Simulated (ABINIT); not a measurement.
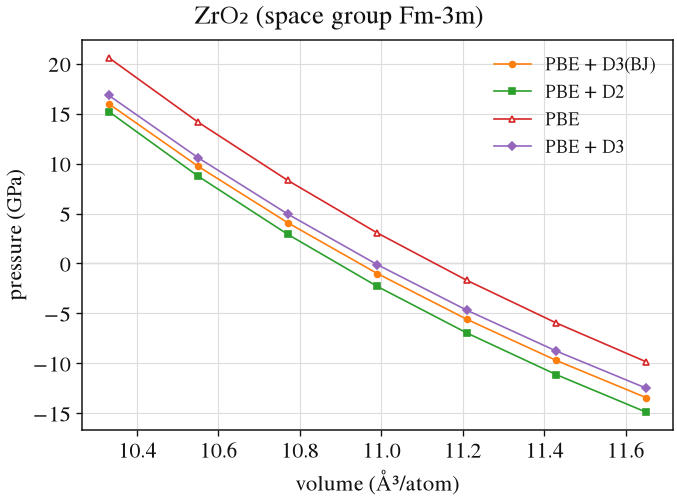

Plotted: pressure against volume, with one curve for each functional, for ZrO₂ (space group Fm-3m).

How it was computed, with ABINIT 10.8.3: plane-wave DFT, no spin polarisation; energies at scaled volumes of the given cell, shape and fractions fixed, counted from the fit's minimum, third-order Birch-Murnaghan fit. All runs: no spin polarisation.

k mesh 9×9×9; occupations Fermi–Dirac; smearing width 0.05 eV; potentials JTH PAW PBE v2.0; wave cutoff 625.9 eV.

The numbers behind the figure:

PBE + D3(BJ):
```tsv
volume (Å³/atom)	pressure (GPa)
10.33	15.98
10.55	9.71
10.77	4.07
10.99	-1.01
11.21	-5.59
11.43	-9.71
11.65	-13.42
```

PBE + D2:
```tsv
volume (Å³/atom)	pressure (GPa)
10.33	15.20
10.55	8.72
10.77	2.91
10.99	-2.30
11.21	-6.96
11.43	-11.13
11.65	-14.87
```

PBE:
```tsv
volume (Å³/atom)	pressure (GPa)
10.33	20.59
10.55	14.13
10.77	8.31
10.99	3.05
11.21	-1.69
11.43	-5.96
11.65	-9.83
```

PBE + D3:
```tsv
volume (Å³/atom)	pressure (GPa)
10.33	16.82
10.55	10.57
10.77	4.94
10.99	-0.12
11.21	-4.68
11.43	-8.77
11.65	-12.47
```

Keep in mind: pressures at fixed basis lie under the slope of the energies.

Wall-clock times with 3 atoms in the input: PBE equation of state, 2.5 min; PBE+D2 equation of state, 2.5 min; PBE+D3(BJ) equation of state, 2.6 min; PBE+D3 equation of state, 2.6 min. They ran on one thread of Arm Neoverse V1. The times give a sense of scale, and aren't a controlled comparison. The hosts were shared with other jobs, which can slow a run.
